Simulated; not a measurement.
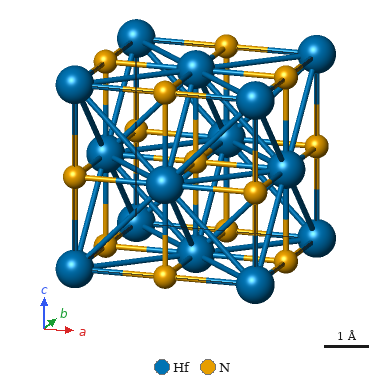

The figure gives a ball-and-stick picture of the atoms, viewed slightly off an axis. The edges of the conventional unit cell are marked.

Edges and angles: a = 4.337 Å, b = 4.337 Å, c = 4.337 Å, α = 90.00°, β = 90.00°, γ = 90.00°.

A stick is drawn for Hf–Hf up to 3.22 Å, Hf–N up to 2.73 Å (cut-off distances).

> What composition does the cell have?

HfN. The cell holds 4 Hf, 4 N, counting shared atoms by their share.

> What kind of lattice is this?

Face-centred cubic.

> Which prototype does it follow?

Rock salt (NaCl type).

> What is the topology of the bonding, in broad terms?

The bonds build a three-dimensional framework.

The model was built from a structure as deposited in the Crystallography Open Database. The cell was then strained or its atoms displaced on purpose. It was run through an electronic-structure code as a DFT input.

At this level of theory the run's own cell isn't at rest (compressed, at 40 GPa), so its distances can differ from those at equilibrium, the more so the softer the solid.

Run time: the PBEsol single point behind this (2 atoms in its input) took 13 s on one thread of Intel Xeon at 2.5 GHz (Skylake/Cascade Lake), with a peak memory of 0.39 GiB. The host was shared, so the time is rough. The program was a development build.
